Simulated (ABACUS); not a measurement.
# LiF (Griceite) (Fm-3m) in ABACUS: a series of runs

The runs below take LiF (Griceite) through single point, relaxation of cell and atoms, with rPW86PBE, revTPSS.

All numbers are computed with ABACUS 3.10.1; they aren't measurements. Logs are shortened: lines on timing, memory, paths and dates and some standing lists are left out, and cuts for length are marked.

## Step 1: The crystal as given

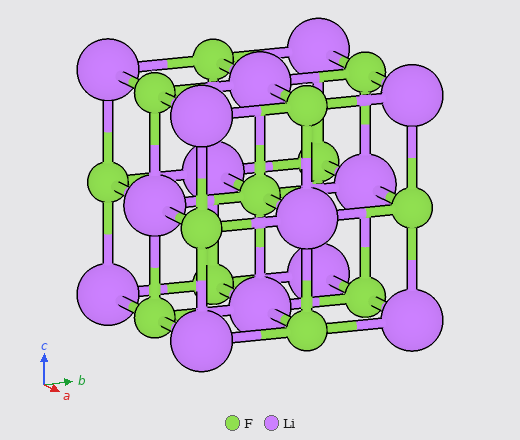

The structure, seen slightly off an axis (fluorine green, lithium purple).

## Step 2: Single point, rPW86PBE

run_abacus.py reads:

```python
"""ABACUS run from a structure file: ASE reads it, the script writes STRU, KPT and INPUT."""
import re
import subprocess
import spglib
from ase import Atoms
from ase.io import read
from ase.units import Bohr

atoms = read("LiF.cif")
cell, frac, numbers = spglib.standardize_cell((atoms.cell[:], atoms.get_scaled_positions(), atoms.numbers), to_primitive=True, symprec=1e-4)
atoms = Atoms(numbers=numbers, cell=cell, scaled_positions=frac, pbc=True)  # the primitive cell
atoms = atoms[(-atoms.numbers).argsort(kind="stable")]  # ABACUS lists atoms element by element
pseudo = {'F': '09_F_7_1.5_1.5_pbe_n_v1.0.upf', 'Li': '03_Li_3_1.6_1.6_pbe_v1.0.upf'}
orbital = {}
magmoms = None
kmesh = [9, 9, 9]
params = {
    'suffix': 'LiF',
    'calculation': 'scf',
    'basis_type': 'pw',
    'pseudo_dir': './',
    'symmetry': 1,
    'dft_functional': 'GGA_X_RPW86+GGA_C_PBE',
    'ecutwfc': 84,
    'pseudo_rcut': 10,
    'nspin': 1,
    'nbands': 15,
    'ks_solver': 'dav',
    'smearing_method': 'fd',
    'smearing_sigma': 0.00367493,
    'scf_thr': 1e-08,
    'scf_nmax': 100,
    'mixing_type': 'broyden',
    'mixing_beta': 0.7,
    'cal_force': 1,
    'cal_stress': 1,
    'out_chg': 1,
    'kpar': 4,
}

symbols = atoms.get_chemical_symbols()
elements = list(dict.fromkeys(symbols))
lines = ["ATOMIC_SPECIES"] + [f"{e} {atoms.get_masses()[symbols.index(e)]:.4f} {pseudo[e]}" for e in elements]
if orbital:
    lines += ["", "NUMERICAL_ORBITAL"] + [orbital[e] for e in elements]
lines += ["", "LATTICE_CONSTANT", f"{1 / Bohr:.10f}", "", "LATTICE_VECTORS"]
lines += [" ".join(f"{x:.10f}" for x in v) for v in atoms.cell]
lines += ["", "ATOMIC_POSITIONS", "Direct"]
for e in elements:
    lines += ["", e, "0.0", str(symbols.count(e))]
    for i, p in enumerate(atoms.get_scaled_positions(wrap=False)):
        if symbols[i] == e:
            mag = "" if magmoms is None else " mag " + " ".join(str(x) for x in (magmoms[i] if isinstance(magmoms[i], list) else [magmoms[i]]))
            lines.append(" ".join(f"{x:.10f}" for x in p) + " 1 1 1" + mag)
open("STRU", "w").write("\n".join(lines) + "\n")
open("KPT", "w").write("K_POINTS\n0\nGamma\n%d %d %d 0 0 0\n" % tuple(kmesh))
open("INPUT", "w").write("INPUT_PARAMETERS\n" + "".join(f"{k:<20s}{v}\n" for k, v in params.items()))

done = subprocess.run(['mpirun', '-np', '4', 'abacus'])
if done.returncode:
    raise SystemExit(done.returncode)
log = open("OUT.LiF/running_scf.log").read()
print("final energy (eV):", re.findall(r"FINAL_ETOT_IS (\S+)", log))
```

LiF.cif reads:

```cif
data_LiF
_cell_length_a 4.02800000
_cell_length_b 4.02800000
_cell_length_c 4.02800000
_cell_angle_alpha 90.00000000
_cell_angle_beta 90.00000000
_cell_angle_gamma 90.00000000
_space_group_name_H-M_alt 'Fm-3m'
_space_group_name_Hall '-F 4 2 3'
_space_group_IT_number 225
loop_
_space_group_symop_operation_xyz
'x,y,z'
'-x,-y,-z'
'-y,x,z'
'y,-x,-z'
'-x,-y,z'
'x,y,-z'
'y,-x,z'
'-y,x,-z'
'x,-y,-z'
'-x,y,z'
'-y,-x,-z'
'y,x,z'
'-x,y,-z'
'x,-y,z'
'y,x,-z'
'-y,-x,z'
'z,x,y'
'-z,-x,-y'
'z,-y,x'
'-z,y,-x'
'z,-x,-y'
'-z,x,y'
'z,y,-x'
'-z,-y,x'
'-z,x,-y'
'z,-x,y'
'-z,-y,-x'
'z,y,x'
'-z,-x,y'
'z,x,-y'
'-z,y,x'
'z,-y,-x'
'y,z,x'
'-y,-z,-x'
'x,z,-y'
'-x,-z,y'
'-y,z,-x'
'y,-z,x'
'-x,z,y'
'x,-z,-y'
'-y,-z,x'
'y,z,-x'
'-x,-z,-y'
'x,z,y'
'y,-z,-x'
'-y,z,x'
'x,-z,y'
'-x,z,-y'
'x,y+1/2,z+1/2'
'-x,-y+1/2,-z+1/2'
'-y,x+1/2,z+1/2'
'y,-x+1/2,-z+1/2'
[... 63 lines left out ...]
'-z+1/2,y,-x+1/2'
'z+1/2,-x,-y+1/2'
'-z+1/2,x,y+1/2'
'z+1/2,y,-x+1/2'
'-z+1/2,-y,x+1/2'
'-z+1/2,x,-y+1/2'
'z+1/2,-x,y+1/2'
'-z+1/2,-y,-x+1/2'
'z+1/2,y,x+1/2'
'-z+1/2,-x,y+1/2'
'z+1/2,x,-y+1/2'
'-z+1/2,y,x+1/2'
'z+1/2,-y,-x+1/2'
'y+1/2,z,x+1/2'
'-y+1/2,-z,-x+1/2'
'x+1/2,z,-y+1/2'
'-x+1/2,-z,y+1/2'
'-y+1/2,z,-x+1/2'
'y+1/2,-z,x+1/2'
'-x+1/2,z,y+1/2'
'x+1/2,-z,-y+1/2'
'-y+1/2,-z,x+1/2'
'y+1/2,z,-x+1/2'
'-x+1/2,-z,-y+1/2'
'x+1/2,z,y+1/2'
'y+1/2,-z,-x+1/2'
'-y+1/2,z,x+1/2'
'x+1/2,-z,y+1/2'
'-x+1/2,z,-y+1/2'
'x+1/2,y+1/2,z'
'-x+1/2,-y+1/2,-z'
'-y+1/2,x+1/2,z'
'y+1/2,-x+1/2,-z'
'-x+1/2,-y+1/2,z'
'x+1/2,y+1/2,-z'
'y+1/2,-x+1/2,z'
'-y+1/2,x+1/2,-z'
'x+1/2,-y+1/2,-z'
'-x+1/2,y+1/2,z'
'-y+1/2,-x+1/2,-z'
'y+1/2,x+1/2,z'
'-x+1/2,y+1/2,-z'
'x+1/2,-y+1/2,z'
'y+1/2,x+1/2,-z'
'-y+1/2,-x+1/2,z'
'z+1/2,x+1/2,y'
'-z+1/2,-x+1/2,-y'
'z+1/2,-y+1/2,x'
'-z+1/2,y+1/2,-x'
'z+1/2,-x+1/2,-y'
'-z+1/2,x+1/2,y'
'z+1/2,y+1/2,-x'
'-z+1/2,-y+1/2,x'
'-z+1/2,x+1/2,-y'
'z+1/2,-x+1/2,y'
'-z+1/2,-y+1/2,-x'
'z+1/2,y+1/2,x'
'-z+1/2,-x+1/2,y'
'z+1/2,x+1/2,-y'
'-z+1/2,y+1/2,x'
'z+1/2,-y+1/2,-x'
'y+1/2,z+1/2,x'
'-y+1/2,-z+1/2,-x'
'x+1/2,z+1/2,-y'
'-x+1/2,-z+1/2,y'
'-y+1/2,z+1/2,-x'
'y+1/2,-z+1/2,x'
'-x+1/2,z+1/2,y'
'x+1/2,-z+1/2,-y'
'-y+1/2,-z+1/2,x'
'y+1/2,z+1/2,-x'
'-x+1/2,-z+1/2,-y'
'x+1/2,z+1/2,y'
'y+1/2,-z+1/2,-x'
'-y+1/2,z+1/2,x'
'x+1/2,-z+1/2,y'
'-x+1/2,z+1/2,-y'
loop_
_atom_site_label
_atom_site_type_symbol
_atom_site_symmetry_multiplicity
_atom_site_Wyckoff_symbol
_atom_site_fract_x
_atom_site_fract_y
_atom_site_fract_z
_atom_site_occupancy
F1 F 4 b 0.5000000000 0.0000000000 0.0000000000 1
Li1 Li 4 a 0.0000000000 0.0000000000 0.0000000000 1
```

Potentials or basis: SPMS ONCV 1.0 PBE, plane waves.

Command:

```
$ OMP_NUM_THREADS=1 python run_abacus.py > log
```

running log:

```text
ABACUS v3.10.1

               Atomic-orbital Based Ab-initio Computation at UStc

 ------------------------------------------------------------------------------------

 READING GENERAL INFORMATION
                           global_out_dir = OUT.LiF/
                           global_in_card = INPUT
                               pseudo_dir = ./
                              orbital_dir =
                                    DSIZE = 4
                                    GSIZE = 1

 READING UNITCELL INFORMATION
                                    ntype = 2
                  lattice constant (Bohr) = 1.88973
              lattice constant (Angstrom) = 1

 READING ATOM TYPE 1
                               atom label = F
                      L=0, number of zeta = 1
                      L=1, number of zeta = 1
                      L=2, number of zeta = 1
             number of atom for this type = 1

 READING ATOM TYPE 2
                               atom label = Li
                      L=0, number of zeta = 1
                      L=1, number of zeta = 1
                      L=2, number of zeta = 1
             number of atom for this type = 1

                        TOTAL ATOM NUMBER = 2
DIRECT COORDINATES
    atom                   x                   y                   z     mag                  vx                  vy                  vz
taud_F1            0.5000000000        0.5000000000        0.5000000000  0.0000        0.0000000000        0.0000000000        0.0000000000
taud_Li1            0.0000000000        0.0000000000        0.0000000000  0.0000        0.0000000000        0.0000000000        0.0000000000

                          Volume (Bohr^3) = 110.257
                             Volume (A^3) = 16.3383

 Lattice vectors: (Cartesian coordinate: in unit of a_0)
                   +0              +2.014              +2.014
               +2.014                  +0              +2.014
               +2.014              +2.014                  +0
 Reciprocal vectors: (Cartesian coordinate: in unit of 2 pi/a_0)
            -0.248262           +0.248262           +0.248262
            +0.248262           -0.248262           +0.248262
            +0.248262           +0.248262           -0.248262
 The esolver type has been set to : ksdft_pw

                PAO radial cut off (Bohr) = 10

 Read in pseudopotential file is 09_F_7_1.5_1.5_pbe_n_v1.0.upf
                     pseudopotential type = NC
          exchange-correlation functional = PBE
                 nonlocal core correction = 1
                        valence electrons = 7
                                     lmax = 2
                           number of zeta = 2
                     number of projectors = 5
                           L of projector = 0
                           L of projector = 0
                           L of projector = 1
                           L of projector = 1
                           L of projector = 2
 XC functional updated to : GGA_X_RPW86+GGA_C_PBE
          exchange-correlation functional = GGA_X_RPW86+GGA_C_PBE
                PAO radial cut off (Bohr) = 10

 Read in pseudopotential file is 03_Li_3_1.6_1.6_pbe_v1.0.upf
[... 166 lines left out ...]
 projector 3 L=1
 projector 4 L=1
 projector 5 L=2
 Li non-local projectors:
 projector 1 L=0
 projector 2 L=0
 projector 3 L=1
 projector 4 L=1
      TOTAL NUMBER OF NONLOCAL PROJECTORS = 21

 Init Non-Local PseudoPotential table :
 Init Non-Local-Pseudopotential done.

                                     npwx = 1459

 Make real space PAO into reciprocal space.
       max mesh points in Pseudopotential = 1001
     dq(describe PAO in reciprocal space) = 0.01
                                    max q = 1104

 number of pseudo atomic orbitals for F is 2

 number of pseudo atomic orbitals for Li is 2
WARNING: norm of atomic wavefunction # 2 of atomic type Li is 0.997717, renormalized

 -------------------------------------------
 SELF-CONSISTENT
 -------------------------------------------
                                 init_chg = atomic

 PW ALGORITHM --------------- ION=   1  ELEC=   1--------------------------------

 Density error is 0.132853596084
                          Error Threshold = 0.01
----------------------------------------------------------
     Energy           Rydberg                 eV
----------------------------------------------------------
 E_KohnSham     -63.8390725427       -868.5751416158
 E_Harris       -61.9339900686       -842.6551648081
 E_Fermi        0.1819799976         2.4759648892
----------------------------------------------------------
[... 63 lines left out ...]
 Density error is 5.53756038272e-09
                          Error Threshold = 7.45740939914e-10
----------------------------------------------------------
     Energy           Rydberg                 eV
----------------------------------------------------------
 E_KohnSham     -63.8873981598       -869.2326453680
 E_KS(sigma->0) -63.8873981598       -869.2326453680
 E_Harris       -63.8877319183       -869.2371863854
 E_band         -8.7855935010        -119.5341319248
 E_one_elec     -24.6928000077       -335.9627796797
 E_Hartree      16.4160334230        223.3515931109
 E_xc           -14.6623549375       -199.4915732488
 E_Ewald        -40.9482766375       -557.1298855503
 E_entropy(-TS) -0.0000000000        -0.0000000000
 E_descf        0.0000000000         0.0000000000
 E_exx          0.0000000000         0.0000000000
 E_Fermi        0.1505514168         2.0483571099
----------------------------------------------------------

 charge density convergence is achieved
 final etot is -869.23264537 eV
 EFERMI = 2.0483571099 eV

 STATE ENERGY(eV) AND OCCUPATIONS    NSPIN == 1
 1/9 kpoint (Cartesian) = 0.0000 0.0000 0.0000 (1459 pws)
       1       -40.2573     0.00274348
       2       -19.0218     0.00274348
       3       0.822683     0.00274348
       4       0.822683     0.00274348
       5       0.822683     0.00274348
       6        9.95071    6.29919e-72
       7        24.7567        0.00000
       8        24.7567        0.00000
       9        24.7567        0.00000
      10        25.2003        0.00000
      11        25.2003        0.00000
      12        25.2003        0.00000
      13        28.4015        0.00000
      14        32.3088        0.00000
      15        32.3088        0.00000
[... 71 lines left out ...]
       2       -18.9570      0.0164609
       3       0.505811      0.0164609
       4       0.702767      0.0164609
       5       0.702767      0.0164609
       6        10.4533    1.62938e-75
       7        22.7857        0.00000
       8        22.7857        0.00000
       9        22.8394        0.00000
      10        23.1892        0.00000
      11        28.2756        0.00000
      12        28.2756        0.00000
      13        31.6749        0.00000
      14        32.7438        0.00000
      15        34.1565        0.00000

[... levels at 3 further k points ...]

------------------------------------------------------------------------------------------
 TOTAL-FORCE (eV/Angstrom)
------------------------------------------------------------------------------------------
                        F1         0.0000000000         0.0000000000         0.0000000000
                       Li1         0.0000000000         0.0000000000         0.0000000000
------------------------------------------------------------------------------------------

----------------------------------------------------------------
 TOTAL-STRESS (KBAR)
----------------------------------------------------------------
        23.2605321316        -0.0000000000         0.0000000000
        -0.0000000000        23.2605321316         0.0000000000
        -0.0000000000         0.0000000000        23.2605321316
----------------------------------------------------------------
 TOTAL-PRESSURE: 23.260532 KBAR

 --------------------------------------------
 !FINAL_ETOT_IS -869.2326453679615952 eV
 --------------------------------------------
```

Wall time 2 s (4 MPI ranks of Intel Xeon 6975P-C (Granite Rapids), shared host); peak memory 0.36 GiB.

Results:

```yaml
Free_energy: -869.2326 eV
Pressure: 2.3 GPa
Band_gap_on_the_k_mesh: 9.13 eV, direct
```

Caveat: the potentials were made for another functional, which shifts forces and pressure; an odd mesh through Γ misses points on the zone boundary, where band edges often lie.

## Step 3: Relaxation of cell and atoms, rPW86PBE

Changes to run_abacus.py since step 2:

```diff
@@ -3,4 +3,2 @@
 import subprocess
-import spglib
-from ase import Atoms
 from ase.io import read
@@ -8,5 +6,3 @@
 
-atoms = read("LiF.cif")
-cell, frac, numbers = spglib.standardize_cell((atoms.cell[:], atoms.get_scaled_positions(), atoms.numbers), to_primitive=True, symprec=1e-4)
-atoms = Atoms(numbers=numbers, cell=cell, scaled_positions=frac, pbc=True)  # the primitive cell
+atoms = read("POSCAR")
 atoms = atoms[(-atoms.numbers).argsort(kind="stable")]  # ABACUS lists atoms element by element
@@ -18,3 +14,3 @@
     'suffix': 'LiF',
-    'calculation': 'scf',
+    'calculation': 'cell-relax',
     'basis_type': 'pw',
@@ -26,3 +22,3 @@
     'nspin': 1,
-    'nbands': 15,
+    'nbands': 9,
     'ks_solver': 'dav',
@@ -36,3 +32,7 @@
     'cal_stress': 1,
-    'out_chg': 1,
+    'relax_nmax': 60,
+    'force_thr_ev': 0.005,
+    'relax_method': 'cg',
+    'out_stru': 1,
+    'stress_thr': 0.2,
     'kpar': 4,
@@ -61,3 +61,3 @@
     raise SystemExit(done.returncode)
-log = open("OUT.LiF/running_scf.log").read()
+log = open("OUT.LiF/running_cell-relax.log").read()
 print("final energy (eV):", re.findall(r"FINAL_ETOT_IS (\S+)", log))
```

POSCAR reads:

```
LiF
1.0
    0.0000000000      2.0140000000      2.0140000000
    2.0140000000      0.0000000000      2.0140000000
    2.0140000000      2.0140000000      0.0000000000
F Li
1 1
Direct
    0.5000000000      0.5000000000      0.5000000000
    0.0000000000      0.0000000000      0.0000000000
```

Potentials or basis: SPMS ONCV 1.0 PBE, plane waves.

Command:

```
$ OMP_NUM_THREADS=1 python run_abacus.py > log
```

It took 7.9 s on 4 MPI ranks of Intel Xeon 6975P-C (Granite Rapids), shared host; peak memory 0.36 GiB.

Results (log left out):

* Free energy: -869.2365 eV
* Relaxed volume: 8.43 Å³/atom
* Relaxed cell: a = 2.879 Å, b = 2.879 Å, c = 2.879 Å, α = 60.00°, β = 60.00°, γ = 60.00°
* Space group after relaxing: Fm-3m (No. 225)
* Energy gained by relaxing: 1.9 meV/atom
* Ionic steps: 15
* Pressure after relaxing: 0.0 GPa
* Band gap on the k mesh: 8.84 eV, direct

The path:
| step | energy change (eV) | largest force (eV/Å) | pressure (GPa) | volume (Å³) |
| --- | --- | --- | --- | --- |
| 1 | 0.0000 | 0.0000 | 2.33 | 16.34 |
| 2 | -0.0031 | 0.0000 | 1.01 | 16.63 |
| 3 | -0.0038 | 0.0000 | 0.03 | 16.86 |
| 4 | -0.0038 | 0.0000 | 0.03 | 16.87 |
| 5 | -0.0038 | 0.0000 | 0.05 | 16.87 |
| 6 | -0.0038 | 0.0000 | 0.03 | 16.87 |
| 7 | -0.0038 | 0.0000 | 0.06 | 16.87 |
| 8 | -0.0038 | 0.0000 | 0.03 | 16.87 |
| 9 | -0.0038 | 0.0000 | 0.03 | 16.87 |
| 10 | -0.0038 | 0.0000 | 0.03 | 16.87 |
| 11 | -0.0038 | 0.0000 | 0.03 | 16.87 |
| 12 | -0.0038 | 0.0000 | 0.03 | 16.87 |
| 13 | -0.0038 | 0.0000 | 0.03 | 16.87 |
| 14 | -0.0038 | 0.0000 | 0.03 | 16.87 |
| 15 | -0.0038 | 0.0000 | 0.01 | 16.87 |

Final structure:
```cif
data_structure
_symmetry_space_group_name_H-M 'P 1'
_symmetry_Int_Tables_number 1
_cell_length_a 2.8785
_cell_length_b 2.8785
_cell_length_c 2.8785
_cell_angle_alpha 60.000
_cell_angle_beta 60.000
_cell_angle_gamma 60.000
_cell_volume 16.87
loop_
_atom_site_label
_atom_site_type_symbol
_atom_site_fract_x
_atom_site_fract_y
_atom_site_fract_z
_atom_site_occupancy
F1 F 0.50000 0.50000 0.50000 1
Li1 Li 0.00000 0.00000 0.00000 1
```

Levels at points of the mesh, in eV from the valence-band top:
```
           k point  band 1  band 2  band 3  band 4  band 5  band 6  band 7  band 8
(0.00, 0.00, 0.00)  -41.15  -19.76    0.00    0.00    0.00    8.84   23.52   23.52
```

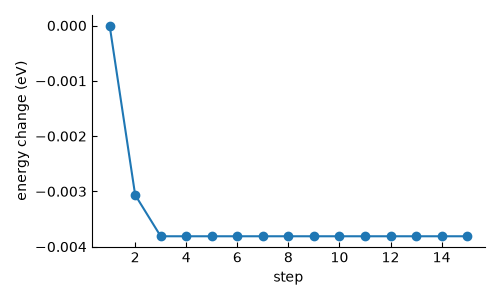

Energy along the run.

Caveat: the potentials were made for another functional, which shifts forces and pressure; an odd mesh through Γ misses points on the zone boundary, where band edges often lie. Zero-point motion and thermal expansion aren't in these numbers.

(Part 1 of 2 ends here.)
